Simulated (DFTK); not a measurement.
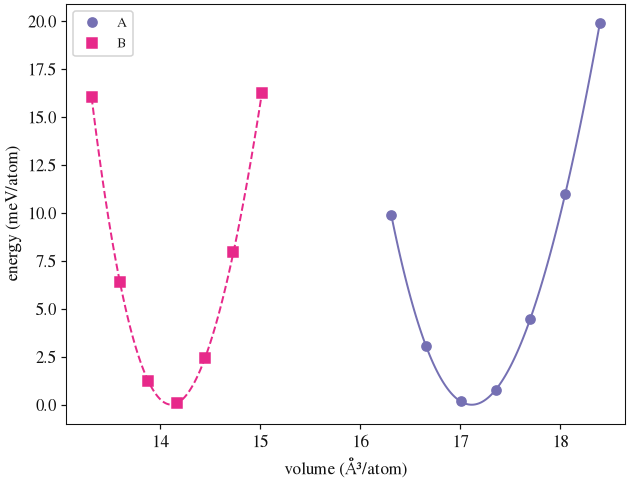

The figure compares two calculations of the energy against volume, each curve from its own zero. The first is for HgF₂, space group Fm-3m (No. 225).

The cell holds 3 atoms.

How it was computed, with DFTK 0.8.2: plane-wave DFT, no spin polarisation; energies at scaled volumes of the given cell, shape and fractions fixed, counted from the fit's minimum, third-order Birch-Murnaghan fit. Level: PBEsol.

```tsv
setting	value
k mesh	8×8×8
occupations	Fermi–Dirac
smearing width	0.05 eV
potentials	dojo.nc.sr.pbesol.v0_4_1.standard
wave cutoff	1143 eV
```

In the second, Hg is replaced by Pb on all its sites, which gives PbF₂ in the same structure.

Which of A and B is the second calculation, and what did the change do?

Answer. A. The equilibrium volume rises from 14.12 to 17.11 Å³/atom (+21 %) and the bulk modulus falls from 102 to 77 GPa (−25 %).

For both, limits of the calculation: spin-orbit coupling left out, heavy elements.

V0 and the bulk modulus come from third-order Birch–Murnaghan fits.

Run times: of two timed runs behind this (PBEsol equation of state; inputs of 3 atoms), the shorter took 31 min of wall time and the longer 47 min, on one thread of AMD EPYC 7571 or AMD EPYC 7R43 (Zen 3). Launch command: `julia --threads=1 run.jl`. The hosts were shared with other jobs.
